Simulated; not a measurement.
Input

```
crystal:
  lattice:
    - [2.94369875, 0.0, 0.0]
    - [0.0, 2.73090125, 0.0]
    - [0.0, 0.0, 4.0591]
  atoms:
    - { symbol: Ti, position: [0.0, 0.0, 0.0] }
    - { symbol: Al, position: [0.5, 0.5, 0.5] }
basis:
  ecutwfc: 500
kpoints:
  mp_grid: { grid: [16, 16, 12] }
hamiltonian:
  xc: r2scan
scf:
  occupations: { method: gaussian, width: 0.15 }
output:
  forces: true
  stress: true
  eigenvalues: true
  write_density: true
  write_potential: true
  elf: true
  volumetric_format: npy
```

Launched as:

```sh
dft run input.yaml --threads 1 --pin off --max-ram 2560MiB --backend cpu --events-out ev --progress --plain --runs-dir out
```

Below, planes, directions and counts refer to the conventional cell (a = 2.73 Å, b = 2.94 Å, c = 4.06 Å, α = 90.00°, β = 90.00°, γ = 90.00°).

Space group Pmmm; changed on purpose from its base cell (strain +0.0375 x Voigt [1, -1, 0, 0, 0, 0], atoms carried along); computed without spin polarisation.

Computed with DFT r2SCAN, scalar-relativistic, plane waves, PAW.

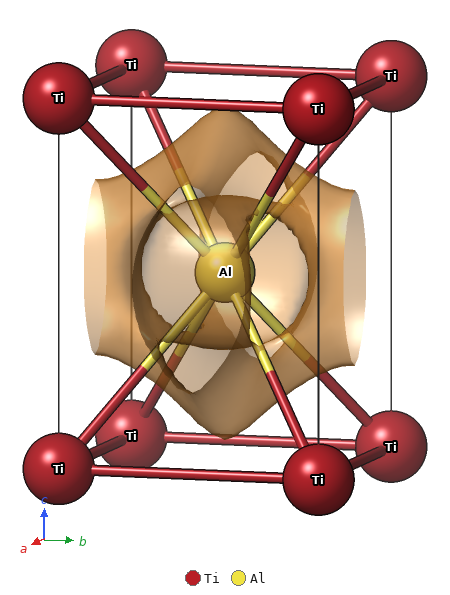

TiAl. Isosurface of the electron localisation function at 0.6 (orange), seen slightly off an axis. Core shells and regions of very low density are left out. Sticks mark near contacts.

In a PAW calculation such maps are meaningful between the atoms, not at the nuclei.

Question: Where are the electrons localised?

Answer: The surface consists of sheets that run through the cell in two directions, counted in one cell of 2 atoms. Regions shared between cells count once.

Values along some short contacts:
Al–Al (2.73 Å): the ELF peaks at about 0.75 between the atoms. Ti–Ti (2.73 Å): the ELF is about 0.35 at the midpoint.

Question: Does the calculation make it a metal, or give it a gap?

Answer: It is metallic or semimetallic at this level of theory: no gap opens.

Cost: the r2SCAN single point behind this (2 atoms in its input) took 68 s on one thread of Intel Xeon at 2.5 GHz (Skylake/Cascade Lake), with a peak memory of 0.61 GiB. The host was shared, and the program was a development build.
